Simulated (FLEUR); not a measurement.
**Energy of Cs2O along an even scaling of the cell**

System: Cs2O (R-3m, 3 atoms in the cell).
Method: Kohn-Sham DFT of a periodic cell, PBE, all-electron, no spin polarisation (FLEUR MaX-R8.1 (later development tree)).

The 7 runs differ only in the geometry, by an even scaling of the cell at fixed fractional positions. The structure derives from an entry of the Crystallography Open Database.

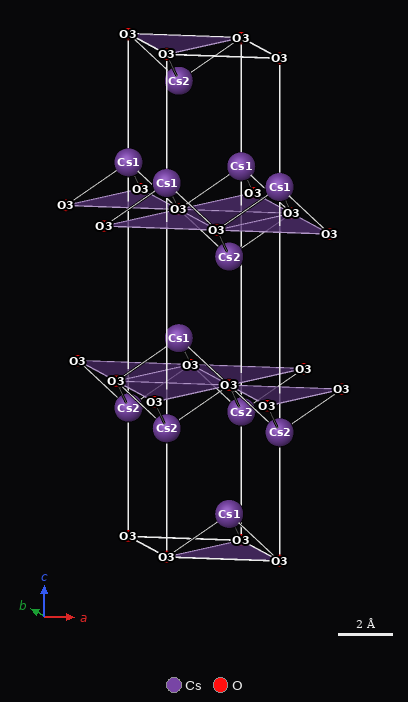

Figure 1. The structure of run 4 (polyhedral view of the cell 3 times as large as that of the calculation, set on its symmetry axes, seen slightly off an axis; polyhedra are completed across the faces of the cell; atoms are numbered from 1 in the order of the input).

**Input of run 4**
```
<?xml version="1.0" encoding="UTF-8" standalone="no"?>
<fleurInput fleurInputVersion="0.39">
   <comment>
      Cs2O                                                                                                
   </comment>
   <calculationSetup>
      <cutoffs Kmax="3.8" Gmax="11.8" GmaxXC="11.8" numbands="0"/>
      <scfLoop itmax="60" minDistance="0.00001" maxIterBroyd="15" imix="Anderson" alpha="0.05" precondParam="0.0" spinf="2.0" sdNocoIR="T"/>
      <coreElectrons ctail="T" frcor="F" kcrel="0" coretail_lmax="0"/>
      <xcFunctional name="pbe" relativisticCorrections="F"/>
      <magnetism jspins="1"/>
      <soc l_soc="F" theta="0.0" phi="0.0" spav="F"/>
      <expertModes spex="0" secvar="F"/>
      <geometryOptimization l_f="T" forcealpha="1.0" forcemix="BFGS" epsdisp="0.0005" epsforce="0.0002"/>
      <ldaU l_linMix="F" mixParam="0.05" spinf="1.0"/>
   </calculationSetup>
   <cell>
      <bzIntegration valenceElectrons="44.0" mode="hist" fermiSmearingEnergy="0.00183747">
         <kPointListSelection listName="default-1"/>
         <!-- k-points included here -->
         <xi:include xmlns:xi="http://www.w3.org/2001/XInclude" href="kpts.xml"> </xi:include>
      </bzIntegration>
      <!-- symmetry operations included here -->
      <xi:include xmlns:xi="http://www.w3.org/2001/XInclude" href="sym.xml"> </xi:include>
      <bulkLattice scale="1.0">
         <bravaisMatrix>
            <row-1>    4.0213371931488000     2.3217201108995837    11.9619663687179987</row-1>
            <row-2>   -4.0213371931488000     2.3217201108995837    11.9619663687179987</row-2>
            <row-3>    0.0000000000000000    -4.6434402219881399    11.9619663687179987</row-3>
         </bravaisMatrix>
      </bulkLattice>
   </cell>
   <atomSpecies>
      <species name="Cesium (Cs)" element="Cs" atomicNumber="55">
         <mtSphere radius="2.66" gridPoints="879" logIncrement="0.015"/>
         <atomicCutoffs lmax="11" lnonsphr="8"/>
         <electronConfig flipSpins="F">
            <coreConfig>(1s1/2) (2s1/2) (2p1/2) (2p3/2) (3s1/2) (3p1/2) (3p3/2) (4s1/2) (3d3/2) (3d5/2) (4p1/2) (4p3/2)</coreConfig>
            <valenceConfig>(5s1/2) (4d3/2) (4d5/2) (5p1/2) (5p3/2) (6s1/2)</valenceConfig>
            <stateOccupation state="(6s1/2)" spinUp="0.500000" spinDown="0.500000"/>
         </electronConfig>
         <energyParameters s="6" p="5" d="4" f="4"/>
         <lo type="SCLO" l="0" n="5" eDeriv="0"/>
         <lo type="HELO" l="1" n="6" eDeriv="0"/>
         <lo type="HELO" l="1" n="6" eDeriv="1"/>
         <lo type="HELO" l="2" n="5" eDeriv="0"/>
         <lo type="HELO" l="2" n="5" eDeriv="1"/>
         <lo type="SCLO" l="3" n="4" eDeriv="2"/>
      </species>
      <species name="Oxygen (O)" element="O" atomicNumber="8">
         <mtSphere radius="2.18" gridPoints="745" logIncrement="0.015"/>
         <atomicCutoffs lmax="9" lnonsphr="7"/>
         <electronConfig flipSpins="F">
            <coreConfig>(1s1/2)</coreConfig>
            <valenceConfig>(2s1/2) (2p1/2) (2p3/2)</valenceConfig>
            <stateOccupation state="(2p1/2)" spinUp="0.666667" spinDown="0.666667"/>
            <stateOccupation state="(2p3/2)" spinUp="1.333333" spinDown="1.333333"/>
         </electronConfig>
         <energyParameters s="2" p="2" d="3" f="4"/>
         <lo type="SCLO" l="0" n="2" eDeriv="2"/>
         <lo type="SCLO" l="1" n="2" eDeriv="2"/>
         <lo type="SCLO" l="2" n="3" eDeriv="2"/>
      </species>
   </atomSpecies>
   <atomGroups>
      <atomGroup species="Cesium (Cs)">
         <relPos label="                   1">-.2560000000 -.2560000000 -.2560000000</relPos>
         <relPos label="                   2">.2560000000 .2560000000 .2560000000</relPos>
         <force calculate="T" relaxXYZ="TTT"/>
      </atomGroup>
      <atomGroup species="Oxygen (O)">
         <relPos label="                   3">.0000000000 .0000000000 .0000000000</relPos>
         <force calculate="T" relaxXYZ="TTT"/>
      </atomGroup>
   </atomGroups>
   <output dos="F" band="F" slice="F">
      <checks vchk="F" cdinf="F"/>
      <bandDOS minEnergy="-.5*Htr" maxEnergy="0.5*Htr" sigma="0.015" storeEVData="T"/>
      <vacuumDOS vacdos="F" integ="F" star="F" nstars="0" locx1="0.0" locy1="0.0" locx2="0.0" locy2="0.0" nstm="0" tworkf="0.0"/>
      <unfoldingBand unfoldBand="F" supercellX="1" supercellY="1" supercellZ="1"/>
      <plotting iplot="0" polar="F">
         <plot TwoD="T" vec1="  1.0  0.0  0.0" vec2="  0.0  1.0  0.0" vec3="  0.0  0.0  1.0" zero="  0.0  0.0  0.0" file="plot"/>
      </plotting>
      <chargeDensitySlicing numkpt="0" minEigenval="0.0" maxEigenval="0.0" nnne="0" pallst="F"/>
      <specialOutput eonly="F"/>
      <moessbauerParams electricFieldGradient="T" isomerShift="T" coreHyperfine="T" valenceHyperfine="T"/>
      <magneticCircularDichroism mcd="F" energyLo="-10.0" energyUp="0.0"/>
   </output>
  <!-- We include the file relax.xml here to enable relaxations (see documentation) -->
  <xi:include xmlns:xi="http://www.w3.org/2001/XInclude" href="relax.xml"> <xi:fallback/> </xi:include>
</fleurInput>
```

Command:
```bash
inpgen -f crystal.txt -profile fastHighL; fleur_MPI
```

Run 5 has the same physical settings and fractional positions; its lattice vectors (Å) are:
```
   2.142093    1.236738    6.371922
  -2.142093    1.236738    6.371922
   0.000000   -2.473476    6.371922
```

**Results, with one run withheld**

```csv
run,volume per atom (Å³),"free energy per atom, from the lowest run given (meV)",gap on the mesh (eV)
1,31.113,26.39,1.39
2,31.775,16.53,1.32
3,32.437,9.23,1.25
4,33.099,4.21,1.18
5,33.761,?,?
6,34.423,0.00,1.05
7,35.085,0.41,0.99
```

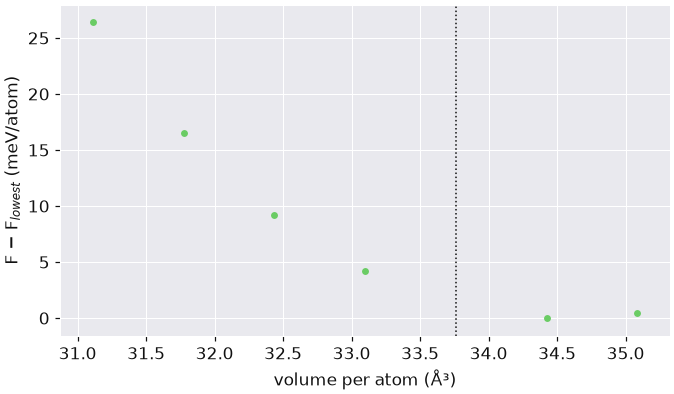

Figure 2. Free energy per atom of the runs given; the dotted line marks run 5.

Estimate the energy of run 5 from the others.

A cubic polynomial in V^(−2/3) (the Birch–Murnaghan form), fitted to the 6 runs given, misses them by under 0.01 meV per atom. With x = V^(−2/3) − 0.09732 Å⁻², it reads F = 5.2328 + 3430.7 x + 5.675e+05 x² + 3.0229e+06 x³ (meV per atom). At run 5 it gives 1.20 meV per atom, and the run itself gives 1.18. The fit has its minimum at 34.577 Å³ per atom, where V d²F/dV² gives 19.7 GPa. Cell shape and fractional positions are held, so this is the stiffness under even scaling; the relaxed bulk modulus wasn't computed and can be far lower in a crystal of layers, chains or molecules like this one. The gap on the mesh goes, without turning, from 1.39 eV in run 1 to 0.99 eV in run 7; run 5 has 1.11 eV. These are gaps of this functional on this mesh, which can miss the band edges; they aren't the measured gap.

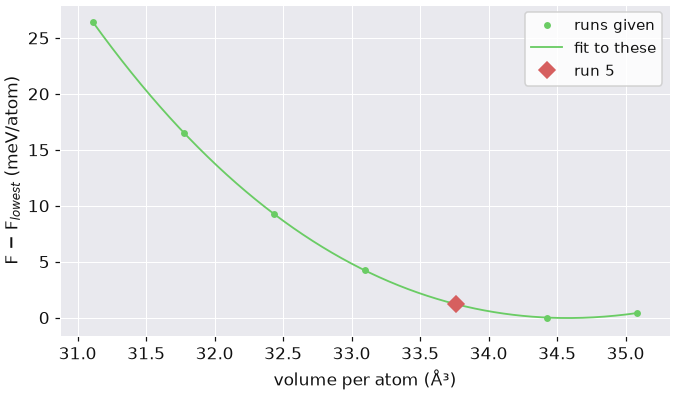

Figure 3. The fit and the withheld run.

**Output (run 5)**
```
Welcome to FLEUR        (www.flapw.de)
      MaX-Release 8.1          (www.max-centre.eu)

 ========== k-point set info ==========
 Selected k-point list: default-1
 k-point list type: mesh
 7 x 7 x 7
 Number of k points: 44

 ------------Calculation Setup---------------------------
 Number of MPI-tasks      :            1
 Number of PE/node        :            1
 Number of OMP-threads    :            1
 Most efficient MPI parallelization for:
           1           2           4          11          22          44
 Additional eigenvalue parallelization possible
 Number of basis functions:          772
 Approximate size of matrices (H+S) per k-point:         0.009 GB
 --------------------------------------------------------

 Iteration:     1   Distance:      16.81825074 me/bohr^3

 Iteration:     2   Distance:      13.82222064 me/bohr^3

 Iteration:     3   Distance:       5.36922154 me/bohr^3

 Iteration:     4   Distance:      10.09481725 me/bohr^3

 Iteration:     5   Distance:       1.80426881 me/bohr^3

 Iteration:     6   Distance:       1.07763802 me/bohr^3

 Iteration:     7   Distance:       0.53778189 me/bohr^3

 Iteration:     8   Distance:       0.27114305 me/bohr^3

 Iteration:     9   Distance:       0.15089599 me/bohr^3

 Iteration:    10   Distance:       0.03782802 me/bohr^3

 Iteration:    11   Distance:       0.01801091 me/bohr^3

 Iteration:    12   Distance:       0.00987371 me/bohr^3

 Iteration:    13   Distance:       0.00260417 me/bohr^3

 Iteration:    14   Distance:       0.00264358 me/bohr^3

 Iteration:    15   Distance:       0.00192338 me/bohr^3

 Iteration:    16   Distance:       0.00134628 me/bohr^3

 Iteration:    17   Distance:       0.00025996 me/bohr^3

 Iteration:    18   Distance:       0.00008623 me/bohr^3

 Iteration:    19   Distance:       0.00002468 me/bohr^3

 Iteration:    20   Distance:       0.00005884 me/bohr^3

 Iteration:    21   Distance:       0.00000512 me/bohr^3

 ********************************************************************
 Run finished successfully
 Stop message:
   all done
 ********************************************************************
```

Wall times with 3 atoms in the input: PBE equation of state (6 runs), 2.6 to 3.5 min each; PBE single point, 5 min. They ran on one thread of Arm Neoverse V2. Each time covers all that its run computed. The hosts were shared, so the times are rough.
